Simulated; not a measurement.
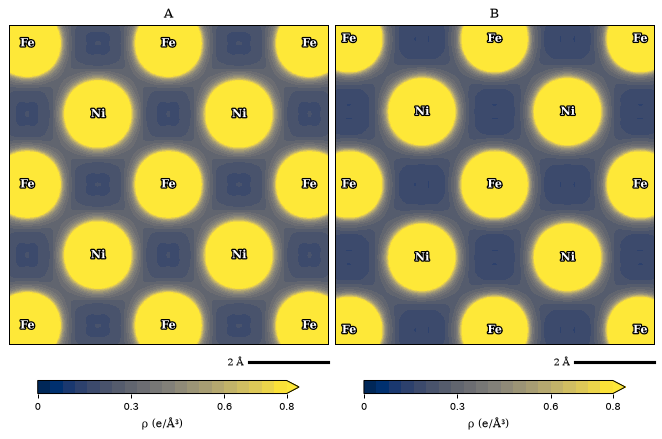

Fe$_{3}$Ni. The valence pseudo-density of two cells that differ in size, on the (100) plane of each (indices in the axes of the calculation cell), at one length scale and on one colour scale: B has 12.8 Å³ an atom and A 11.6.

These are results of an electronic-structure code, DFT PBE, scalar-relativistic, plane waves, PAW, not measurements.

The larger cell:

```yaml
crystal:
  lattice:
    - [3.70888, 0.00000, 0.00000]
    - [0.00000, 3.70888, 0.00000]
    - [0.00000, 0.00000, 3.70888]
  atoms:
    - { symbol: Fe, position: [0.00000, 0.50000, 0.50000] }
    - { symbol: Fe, position: [0.50000, 0.50000, 0.00000] }
    - { symbol: Fe, position: [0.50000, 0.00000, 0.50000] }
    - { symbol: Ni, position: [0.00000, 0.00000, 0.00000] }
```

The smaller cell: a = 3.593 Å, b = 3.593 Å, c = 3.593 Å, α = 90.00°, β = 90.00°, γ = 90.00°.

Q: What changes from the larger cell to the smaller?

A: From the larger cell to the smaller, Fe–Ni goes from 2.62 to 2.54 Å, and the density at its midpoint from 0.27 to 0.31 e/Å³; the pressure goes from −13 to 0.0 GPa; the largest moment (Fe) goes from 2.7 to 2.6 μB.

Wall-clock times with 4 atoms in the input: PBE single point, 13 s; PBE cell relaxation, 32 s. They ran on one thread of AMD EPYC 9R45 (Zen 5). Each time covers all that its run computed. The hosts were shared, so the times are rough. The program was a development build.
